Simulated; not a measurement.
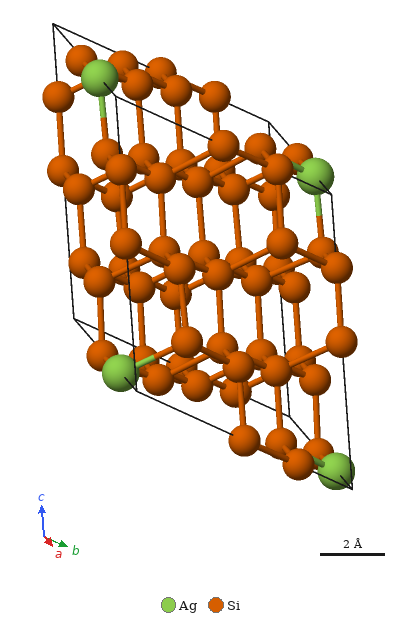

**Figure 1.** The input geometry (ball-and-stick view of the cell of the calculation, seen slightly off an axis). Near neighbours in the crystal (not all of them lie inside the picture): Ag has 4 Si at 2.43 Å; Si has 4 Si at 2.32 to 2.36 Å; Si has 1 Ag at 2.43 Å and 3 Si at 2.32 to 2.35 Å.

AgSi₃₁: single-point calculation (part 1 of 2)

- system: AgSi₃₁ (defect cell, 32 atoms in the cell)
- method: DFT, PBEsol, plane waves, PAW, spin-polarised

The structure derives from a Materials Project entry. Some settings of this run were made unusual or wrong on purpose.

Output:
```
Warning: basis.ecutwfc = 80 eV is below the records' recommended 420 eV, and the density's cutoff is lower with it unless basis.ecutrho_ratio is high enough to keep the records' density cutoff: compare with a run at a higher cutoff
Engine: dft, x86_64-unknown-linux-gnu
Pseudopotentials: kind: paw
Pseudopotential: Ag, paw, valence charge 19, recommended cutoff 420 eV (normal), Ag.paw
Pseudopotential: Si, paw, valence charge 4, recommended cutoff 420 eV (normal), Si.paw
Functional definition: PBEsol
  exchange = pbesol_x
  correlation = pbesol_c
Crystal: 32 atoms, lattice volume = 641.770 Å³
Basis set: ecut = 80 eV, 1055 PW (Γ), exchange–correlation on 60×60×60 points (8 copies of the dense FFT grid, shifted against one another)
Bands: 104, of which v1, the nominal top of the filled ones, is band 72 counted from 1 (71 counted from 0)
Symmetry: 1 space group operations
Space group: P1 (ITA 1), of the structure as read, at distance tolerance 8.6e-5 Å
Magnetic group: BNS 1.1 (UNI 1), of the structure as read, at distance tolerance 8.6e-5 Å
k-points: 14 of 27 (time reversal used)
Non-local potential: Ag, projectors of the file, l = 0: 3, l = 1: 2, l = 2: 2, l = 3: 1
Non-local potential: Si, projectors of the file, l = 0: 2, l = 1: 2, l = 2: 2
PAW form: soft (Blöchl's): semilocal exchange-correlation on the pseudo side does not see the compensation charge
PAW frozen core: Ag, regenerated for the run's functional, and the local potential with it (the file was generated under x = pbe(κ = 0.804, μ = 0.2195149727645171), c = pbe(β = 0.06672455060314922))
PAW frozen core: Si, regenerated for the run's functional, and the local potential with it (the file was generated under x = pbe(κ = 0.804, μ = 0.2195149727645171), c = pbe(β = 0.06672455060314922))
PAW one-centre angular grid: Ag, 590 points (default); XC on 64 Gauss nodes
PAW one-centre angular grid: Si, 110 points (default); XC on 64 Gauss nodes
Initial density: superposition of atomic densities (chi_scale 0.1, normalization cell)
Starting moments: Σ|m| = 1 μB on 5 of 32 sites
Initial wavefunctions: pseudopotential atomic-orbital guess
Functional: x = pbesol(κ = 0.804, μ = 0.12345679012345678), c = pbesol(β = 0.046)
SCF iter   1: F=—  HF=-26607.475401 eV  |F-HF|=—  |Δ(HF+E_count)|=         —  Δρ=1.49e-1 (↑1.49e-1 ↓1.44e-1)  dr2=8.99e2  dr2_m=4.43e-2  M=0.179 μB ∫|m|=0.226 μB  β_m=0.30  ethr=3.10e-3  ⟨swp⟩=5.9  Hψ=11888  notcnv=0  defer=47
preconditioner: auto → Resta (q_TF=auto, 2.124 Å⁻¹)  ε∞=5.4  [insulator: Δε(μ)=0.026 eV  Ē_g=8.150 eV  σ=0.020 eV  W_gap=0.65  n_scr=86 (ndim 8)  ℏωp=17.0 eV  f_vac=0.000  D(μ)=15.93/eV (n_scr^D=86)  ε∞_Penn≈5.4]
spin=Collinear: Resta preconditioning applied to the charge; magnetization (m = ρ↑ − ρ↓) channel mixes plain (no charge-response kernel on spin).
SCF iter   2: F=—  HF=-26396.980309 eV  |F-HF|=—  |Δ(HF+E_count)|=    2.10e2  Δρ=1.05e-1 (↑1.05e-1 ↓1.02e-1)  dr2=2.56e2  dr2_m=1.84e-2  M=0.325 μB ∫|m|=0.344 μB  β_m=0.30  ethr=3.10e-3  ⟨swp⟩=4.5  Hψ=10609  notcnv=0  defer=700
SCF iter   3: F=—  HF=-26274.531775 eV  |F-HF|=—  |Δ(HF+E_count)|=    1.22e2  Δρ=5.24e-2 (↑5.24e-2 ↓5.06e-2)  dr2=5.16e1  dr2_m=8.67e-3  M=0.609 μB ∫|m|=0.610 μB  β_m=0.30  ethr=3.10e-3  ⟨swp⟩=3.1  Hψ=7474  notcnv=0  defer=727
SCF iter   4: F=—  HF=-26237.261134 eV  |F-HF|=—  |Δ(HF+E_count)|=    3.73e1  Δρ=1.00e-2 (↑1.00e-2 ↓9.32e-3)  dr2=1.74e0  dr2_m=3.70e-3  M=0.556 μB ∫|m|=0.557 μB  β_m=0.30  ethr=3.10e-3  ⟨swp⟩=3.0  Hψ=6038  notcnv=0  defer=728
SCF iter   5: F=—  HF=-26236.998330 eV  |F-HF|=—  |Δ(HF+E_count)|=   2.63e-1  Δρ=3.87e-3 (↑3.29e-3 ↓3.87e-3)  dr2=4.54e-1  dr2_m=1.83e-3  M=0.484 μB ∫|m|=0.487 μB  β_m=0.30  ethr=1.22e-3  ⟨swp⟩=2.0  Hψ=4991  notcnv=0  defer=728
SCF iter   6: F=—  HF=-26237.104319 eV  |F-HF|=—  |Δ(HF+E_count)|=   1.06e-1  Δρ=1.23e-3 (↑6.79e-4 ↓1.23e-3)  dr2=3.35e-2  dr2_m=9.73e-4  M=0.489 μB ∫|m|=0.492 μB  β_m=1.00  ethr=3.18e-4  ⟨swp⟩=3.1  Hψ=4392  notcnv=0  defer=728
SCF iter   7: F=—  HF=-26237.094251 eV  |F-HF|=—  |Δ(HF+E_count)|=   1.01e-2  Δρ=5.23e-4 (↑4.62e-4 ↓5.23e-4)  dr2=9.06e-3  dr2_m=2.94e-5  M=0.508 μB ∫|m|=0.511 μB  β_m=0.30  ethr=2.34e-5  ⟨swp⟩=3.0  Hψ=4409  notcnv=0  defer=728
SCF iter   8: F=—  HF=-26237.092126 eV  |F-HF|=—  |Δ(HF+E_count)|=   2.12e-3  Δρ=2.23e-4 (↑2.23e-4 ↓2.11e-4)  dr2=2.35e-3  dr2_m=1.87e-5  M=0.504 μB ∫|m|=0.508 μB  β_m=0.30  ethr=6.33e-6  ⟨swp⟩=2.0  Hψ=4113  notcnv=0  defer=728
Mixer restart at iter 8: flushing history
spin-set hold released at iteration 8 (site moments contracting): the magnetisation degrees of freedom join the quasi-Newton model from the next iteration; the mixer history was flushed
SCF iter   9: F=—  HF=-26237.092838 eV  |F-HF|=—  |Δ(HF+E_count)|=   7.12e-4  Δρ=1.69e-4 (↑1.69e-4 ↓1.56e-4)  dr2=1.17e-3  dr2_m=1.32e-5  M=0.509 μB ∫|m|=0.513 μB  β_m=0.65  ethr=1.64e-6  ⟨swp⟩=1.7  Hψ=2216  notcnv=0  defer=728
SCF iter  10: F=—  HF=-26237.093464 eV  |F-HF|=—  |Δ(HF+E_count)|=   6.26e-4  Δρ=4.31e-5 (↑4.31e-5 ↓2.68e-5)  dr2=2.29e-5  dr2_m=3.74e-6  M=0.528 μB ∫|m|=0.532 μB  β_m=0.81  ethr=8.17e-7  ⟨swp⟩=2.0  Hψ=4184  notcnv=0  defer=728
SCF iter  11: F=—  HF=-26237.093553 eV  |F-HF|=—  |Δ(HF+E_count)|=   8.93e-5  Δρ=2.11e-5 (↑2.11e-5 ↓1.72e-5)  dr2=4.20e-6  dr2_m=1.61e-6  M=0.537 μB ∫|m|=0.542 μB  β_m=0.90  ethr=1.60e-8  ⟨swp⟩=2.2  Hψ=4925  notcnv=0  defer=728
SCF iter  12: F=—  HF=-26237.093558 eV  |F-HF|=—  |Δ(HF+E_count)|=   5.55e-6  Δρ=1.37e-5 (↑1.37e-5 ↓1.18e-5)  dr2=1.95e-6  dr2_m=8.43e-7  M=0.543 μB ∫|m|=0.548 μB  β_m=0.95  ethr=2.94e-9  ⟨swp⟩=2.4  Hψ=4080  notcnv=0  defer=728
SCF iter  13: F=—  HF=-26237.093562 eV  |F-HF|=—  |Δ(HF+E_count)|=   3.31e-6  Δρ=8.91e-6 (↑8.66e-6 ↓8.91e-6)  dr2=9.81e-7  dr2_m=3.96e-7  M=0.549 μB ∫|m|=0.554 μB  β_m=0.98  ethr=1.36e-9  ⟨swp⟩=2.6  Hψ=4099  notcnv=0  defer=728
SCF iter  14: F=—  HF=-26237.093563 eV  |F-HF|=—  |Δ(HF+E_count)|=   1.50e-6  Δρ=6.33e-6 (↑6.33e-6 ↓5.84e-6)  dr2=1.98e-7  dr2_m=2.05e-7  M=0.553 μB ∫|m|=0.558 μB  β_m=0.99  ethr=6.86e-10  ⟨swp⟩=2.4  Hψ=4093  notcnv=0  defer=728
SCF iter  15: F=—  HF=-26237.093565 eV  |F-HF|=—  |Δ(HF+E_count)|=   1.34e-6  Δρ=3.09e-6 (↑3.09e-6 ↓2.99e-6)  dr2=7.67e-8  dr2_m=5.05e-8  M=0.558 μB ∫|m|=0.563 μB  β_m=0.99  ethr=6.99e-11  ⟨swp⟩=16.4  Hψ=17220  notcnv=0
SCF iter  16: F=—  HF=-26237.093565 eV  |F-HF|=—  |Δ(HF+E_count)|=   4.09e-7  Δρ=1.35e-6 (↑1.35e-6 ↓1.15e-6)  dr2=4.39e-8  dr2_m=6.84e-9  M=0.562 μB ∫|m|=0.567 μB  β_m=0.86  ethr=5.36e-11  ⟨swp⟩=4.7  Hψ=8291  notcnv=0
SCF iter  17: F=—  HF=-26237.093565 eV  |F-HF|=—  |Δ(HF+E_count)|=   4.61e-8  Δρ=5.11e-7 (↑5.11e-7 ↓5.03e-7)  dr2=7.13e-10  dr2_m=1.43e-9  M=0.564 μB ∫|m|=0.569 μB  β_m=0.93  ethr=3.07e-11  ⟨swp⟩=3.1  Hψ=7168  notcnv=0
SCF iter  18: F=—  HF=-26237.093565 eV  |F-HF|=—  |Δ(HF+E_count)|=   1.02e-8  Δρ=2.65e-7 (↑2.65e-7 ↓2.14e-7)  dr2=2.65e-10  dr2_m=3.26e-10  M=0.564 μB ∫|m|=0.569 μB  β_m=0.96  ethr=1.00e-12  ⟨swp⟩=3.0  Hψ=5692  notcnv=0
SCF iter  19: F=-26237.093565 eV  HF=-26237.093565 eV  |F-HF|=1.49e-10  |Δ(HF+E_count)|=   1.47e-9  Δρ=1.36e-7 (↑1.36e-7 ↓1.23e-7)  dr2=5.66e-11  dr2_m=9.45e-11  M=0.564 μB ∫|m|=0.569 μB  ethr=1.00e-12  ⟨swp⟩=2.0  Hψ=4915  notcnv=0
SCF 1 converged in 19 iterations: F = -26237.093565 eV  dr2 = 5.66e-11
  greatest PAW one-centre occupation: 1.769 electrons in one spin orbital (limit 2), on the Ag atom at site 0 (counted from 0), in its partial waves of l = 1
```

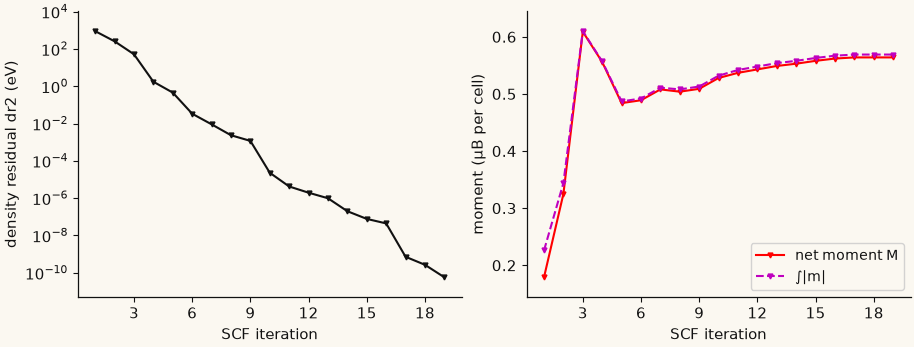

**Figure 2.** Convergence of the self-consistent field: density residual dr2 and magnetic moment against the SCF iteration. The residual falls at every step. The net moment goes from 0.2 to 0.6 μB per cell.

```
SCF converged after 19 iterations
Magnetization: 0.5643 μB (71.7821 up, 71.2179 down)
Absolute magnetization: 0.5698 μB (∫|ρ↑−ρ↓|, with the PAW one-centre terms)
Spin contamination: 0.0011 ħ² per cell (⟨S²⟩ above its minimum at these occupations)
Per-site moments (μB) at R_I (Å): [(0.009206017718568047, 1.0028570602998264), (0.005022598496861839, 0.9555056125062988), (0.0030415155257771526, 0.9675206525918612), (0.006194819478655661, 0.9642888778610104), (0.0030570870899351657, 0.967645112482097), (0.0029607234353009122, 0.9690500974421494), (0.0050269618149924545, 0.9555728931552997), (0.003038333134250534, 0.9676479443907812), (0.005000114763910262, 0.9561154743912642), (0.003047861058592347, 0.9676664620917312), (0.003056444693010363, 0.9676153483474342), (0.0029822367052818963, 0.9690369396214937), (0.003061867884786295, 0.96781213486445), (0.004985169258910385, 0.9558887807744109), (0.00304412571090355, 0.9677423454929583), (0.0030605543636656215, 0.9676718393847971), (0.025887309270539668, 0.9558887807744109), (0.0031134059308448097, 0.9691002492891256), (0.02599968311861841, 0.9555056125062988), (0.005529594377026105, 0.9643615547168448), (0.005577238431770802, 0.9643270242468196), (0.0031144811678447547, 0.9691174137644034), (0.003132034745157091, 0.9691196017217707), (0.005572672632669327, 0.9642888778610104), (0.02592134108251705, 0.9561154743912642), (0.0031034891301525494, 0.9690500974421494), (0.02600310467029557, 0.9555728931552997), (0.003127742690656418, 0.9691318385078803), (0.0031186596725431698, 0.9690716188062454), (0.005531408364724184, 0.964398459837843), (0.0031158397950366355, 0.9690369396214937), (0.0031009453961475596, 0.9690642352021572)]
Free energy (F): -26237.093565 eV
Harris-Foulkes:  -26237.093565 eV  (|F-HF|=1.49e-10)
Internal energy: -26237.091008 eV  (E = F + TS)
E sigma→0 (E₀):  -26237.092286 eV
Entropy (-TS):   -0.002557 eV (-0.080 meV/atom)
Fermi energy:    6.780707 eV
--- Per-component energies (eV) ---
  E_band       = -637.802135
  E_kinetic    = 1843.507836
  E_local      = -4147.414931  (includes V_loc(G=0)·N_el)
  E_nonlocal   = 715.758075
  E_hartree    = 1456.383529
  E_xc         = -1921.526033
  E_vxc        = -1740.920602  (∫ρ·V_xc dr)
  E_paw        = -19086.219987  (= ΣΔE_a)
  E_vpaw       = -221.533155  (= ΣTr[D̂ρ^β])
  E_aug_tail   = 0.033779  (compensation charges beyond the density's cutoff)
  E_ewald      = -5098.914395
  E_core_change = 1.301119  (= ΣΔE_core)
  E_smearing   = -0.002557  (= −TS)
  E_closure    = 0.000000  (closes the sum)
  Σ components = -26237.093565   (vs F -26237.093565, Δ=0.00e0)
--- Forces (eV/Å), atoms counted from 1 ---
  atom   1  Ag    -0.00108083     0.00047189     0.00029224
  atom   2  Si    -0.08719595     0.07319642    -0.07311589
  atom   3  Si    -0.06213488     0.10298812    -0.06351821
  atom   4  Si     0.00108498     0.00233688     0.00089369
  atom   5  Si     0.06731460    -0.06381734    -0.10301320
  atom   6  Si    -0.00271496    -0.00130688    -0.00098143
  atom   7  Si    -0.08801768    -0.07461732     0.07449984
  atom   8  Si     0.06753454    -0.10159179    -0.06247555
  atom   9  Si     0.08214184    -0.07740669    -0.07689425
  atom  10  Si     0.06802480     0.10043987     0.06334410
  atom  11  Si    -0.06183965    -0.06419431     0.10269515
  atom  12  Si    -0.00268579     0.00018390    -0.00124909
  atom  13  Si     0.06908209     0.06266680     0.09928931
  atom  14  Si     0.08718658     0.07396031     0.07487097
  atom  15  Si    -0.06247841    -0.10098688     0.06559444
  atom  16  Si    -0.06213200     0.06467280    -0.10202681
  atom  17  Si     0.18465636     0.14149041     0.14379266
  atom  18  Si     0.02608631     0.10512654    -0.02917808
  atom  19  Si    -0.19011829     0.15026509    -0.15252708
  atom  20  Si    -0.11802273     0.04026040     0.03888714
  atom  21  Si     0.11847841    -0.04282865     0.04012538
  atom  22  Si     0.02779050    -0.10610673     0.02903819
  atom  23  Si     0.02659004    -0.02949973     0.10586739
  atom  24  Si     0.11733066     0.03999741    -0.04249109
  atom  25  Si     0.18968066    -0.13965245    -0.13854888
  atom  26  Si    -0.02863675    -0.10447810    -0.02657535
  atom  27  Si    -0.18809833    -0.15101758     0.14710717
  atom  28  Si     0.02643745     0.02908326    -0.10476239
  atom  29  Si    -0.02802350    -0.02611808    -0.10486931
  atom  30  Si    -0.11865032    -0.03971789    -0.03970397
  atom  31  Si    -0.02782192     0.02989273     0.10565597
  atom  32  Si    -0.02816411     0.10486095     0.02976327
  max |Σ_I F_I| component: 1.60e-3 eV/Å
```

The run behind this (32 atoms in its input) took 22 s (wall time) on 4 threads of Intel Xeon at 2.1 GHz (Emerald Rapids), with a peak memory of 0.56 GiB. Launch command: `dft run input.yaml --threads 4 --pin off --max-ram 8192MiB --backend cpu --events-out ev --progress --plain --runs-dir out`. The host was shared, so the time is rough. The program was a development build.
